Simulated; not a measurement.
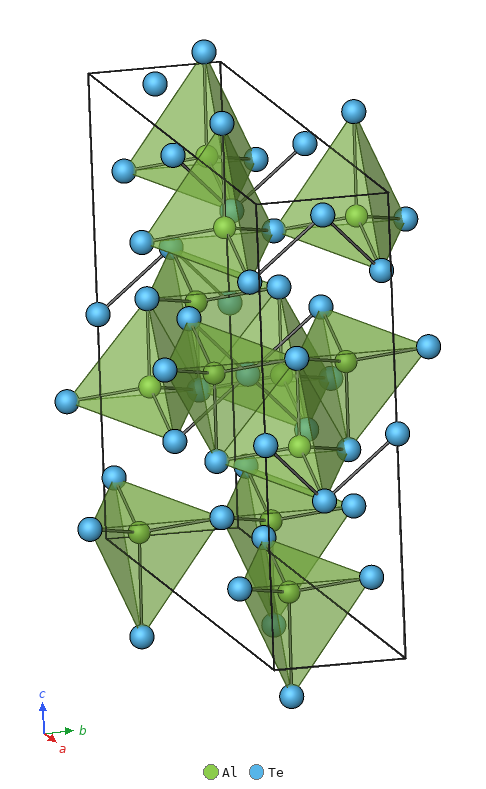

This polyhedral model is shown slightly off an axis. The lines enclose the conventional unit cell; boundary atoms appear with their images. A few atoms beyond the faces are included.

Bonding distances used: Al–Te up to 3.36 Å, Te–Te up to 3.20 Å (cut-off distances).

The composition is Al2Te5.

Question: What is the coordination of Al?

Answer: Each Al has four Te in a distorted tetrahedral arrangement.

Question: What are the polyhedra, and do they share corners, edges or faces?

Answer: The polyhedra are AlTe4 tetrahedra; they share corners and edges.

The structure was taken from a structure listed in the Materials Project. The crystal was then opened or pressed together across a cut. The program was used for an electronic-structure calculation on it.

At this level of theory the cell isn't at rest (forces up to 1.4 eV/Å), so its distances can differ from those at equilibrium, the more so the softer the solid.

Timing: the PBEsol single point behind this (14 atoms in its input) took 2.1 min of wall time on 2 threads of Arm Neoverse V1, with a peak memory of 1.4 GiB. The host was shared, and the program was a development build.
